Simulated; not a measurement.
TiSi

```xyz
2
Lattice="-1.7738 -2.0813 0.0000 0.0000 0.0000 3.8039 -1.8585 2.1539 0.0000" Properties=species:S:1:pos:R:3 pbc="T T T"
Ti   -1.8162    0.0363    0.0000
Si    0.0000    0.0000    1.9020
```

Space group P2/m; a cell that goes back to a database of computed crystals (as listed there, or changed since), not necessarily the ambient phase; computed pressure about −4 GPa in this cell.

All numbers below come from Kohn-Sham DFT of a periodic cell, PBEsol, built-in PAW.

In a PAW calculation such maps are meaningful between the atoms, not at the nuclei.

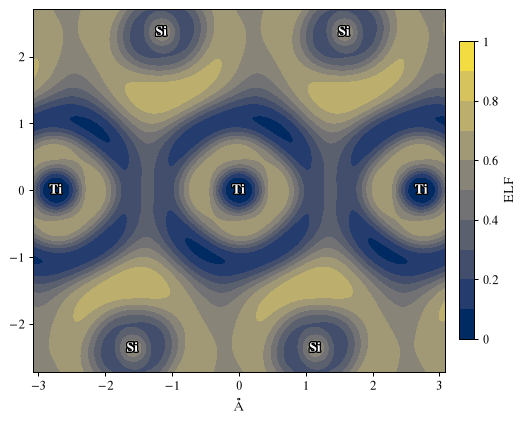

Figure 1. ELF on the (011) plane of the conventional cell.

Describe what can be read from this map.

The plane passes through Ti and Si nuclei.
Ti–Si (2.63 Å): the ELF peaks at about 0.75 in the valence shell of Si, 0.9 Å from its nucleus, and is about 0.40 at the midpoint.
Ti–Ti (2.73 Å): the ELF is about 0.30 at the midpoint.
Ti–Si (2.85 Å): the ELF peaks at about 0.70 in the valence shell of Si, 1.0 Å from its nucleus, and is about 0.35 at the midpoint.
The features right at Ti lie inside the PAW spheres, where the map follows smoothed inner orbitals and isn't to be read closely.

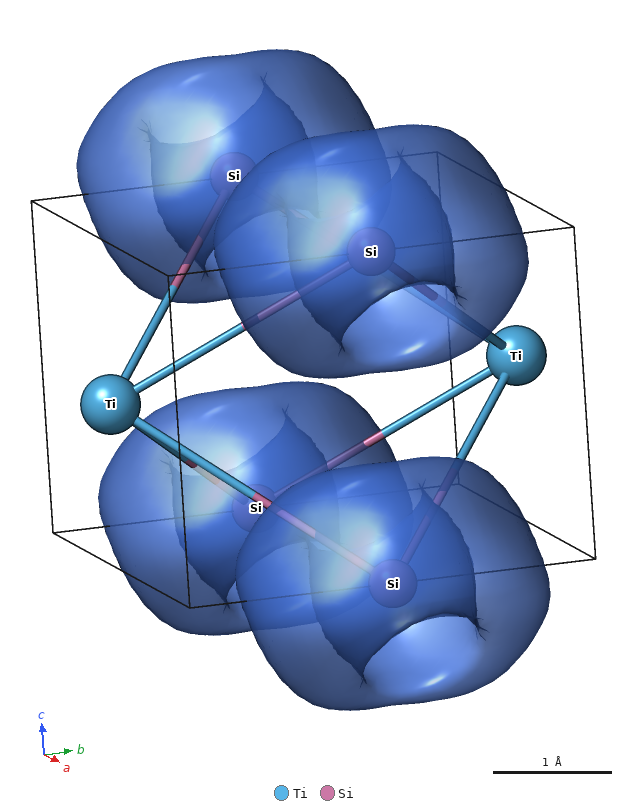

Figure 2. Isosurface of the ELF at 0.65 (blue), seen slightly off an axis. Only the valence region is drawn (cores and ρ < 0.01 e/Å³ removed). Sticks mark near contacts.

What do the ELF domains correspond to?

The ELF exceeds this value in one region wrapped around Si (its valence shell), counted in one cell of 2 atoms. Regions shared between cells count once.

Metal or insulator at this level of theory?

It is gapless in this calculation (a metal or semimetal).

Run time: the PBEsol single point behind this (2 atoms in its input) took 2.2 s of wall time on 2 threads of Arm Neoverse V1, with a peak memory of 0.34 GiB. Command: `dft run input.yaml --threads 2 --pin off --max-ram 5632MiB --backend cpu --events-out ev --progress --plain --runs-dir out`. The host was shared, so the time is rough. The program was a development build.
